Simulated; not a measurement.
A structure file:

```cif
data_structure
_symmetry_space_group_name_H-M 'I 4/m m m'
_symmetry_Int_Tables_number 139
_cell_length_a 3.1148
_cell_length_b 3.1148
_cell_length_c 4.2921
_cell_angle_alpha 90.000
_cell_angle_beta 90.000
_cell_angle_gamma 90.000
_cell_volume 41.64
loop_
_atom_site_label
_atom_site_type_symbol
_atom_site_symmetry_multiplicity
_atom_site_Wyckoff_symbol
_atom_site_fract_x
_atom_site_fract_y
_atom_site_fract_z
_atom_site_occupancy
Hf1 Hf 2 a 0.00000 0.00000 0.00000 1
N1 N 2 b 0.00000 0.00000 0.50000 1
```

**Summarise the structure in words.**

Chemical formula HfN. The lattice is body-centred tetragonal and the space group I4/mmm (No. 139). One cell contains 2 Hf, 2 N, 4 atoms in all. Around each Hf lie twelve Hf and six N (3.08 to 3.11 Å to Hf, 2.15 to 2.20 Å to N). Around each N lie six Hf in an octahedral arrangement at 2.15 to 2.20 Å. The bonds build a three-dimensional framework.

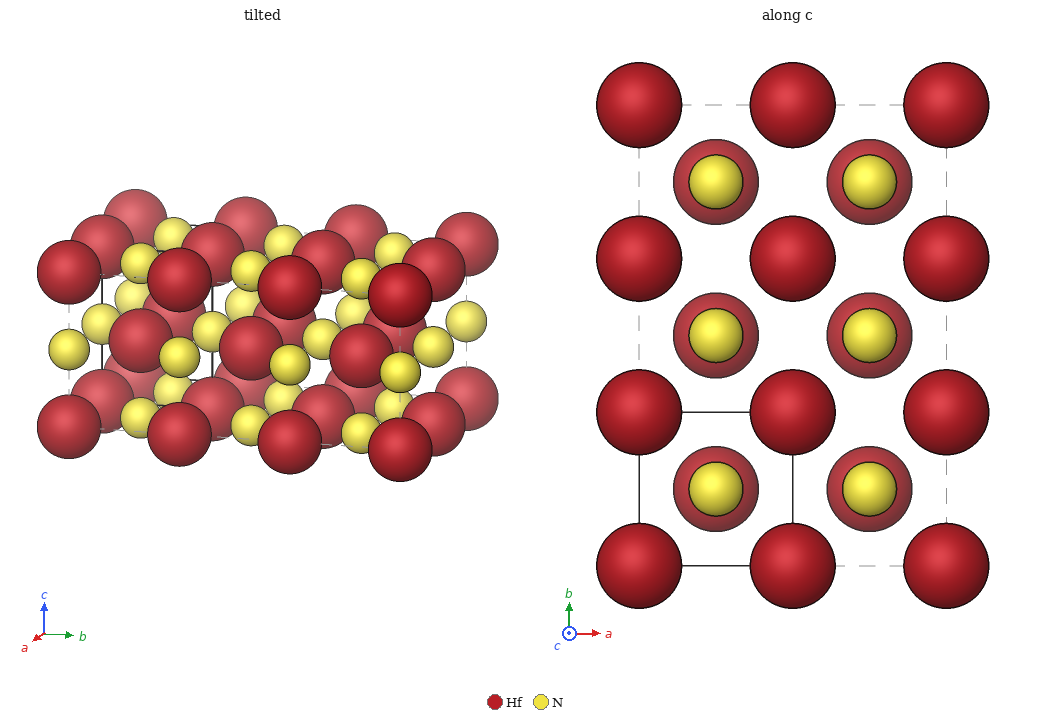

View slightly off an axis and along the c axis, drawn as a spheres-only model. A 2×3×1 array of cells is drawn; the conventional unit cell has the solid edges.

Provenance: a structure as deposited in the Crystallography Open Database. The cell was then strained or its atoms displaced on purpose. The program was used for an electronic-structure calculation on it.

At this level of theory the run's own cell isn't at rest (compressed, at 32 GPa), so its distances can differ from those at equilibrium, the more so the softer the solid.

Run time: the PBEsol single point behind this (2 atoms in its input) needed 11 s of wall time on one thread of Arm Neoverse V1, with a peak memory of 0.44 GiB. The command was `dft run input.yaml --threads 1 --pin off --max-ram 2560MiB --backend cpu --events-out ev --progress --plain --runs-dir out`. The host was shared, so the time is rough. The program was a development build.
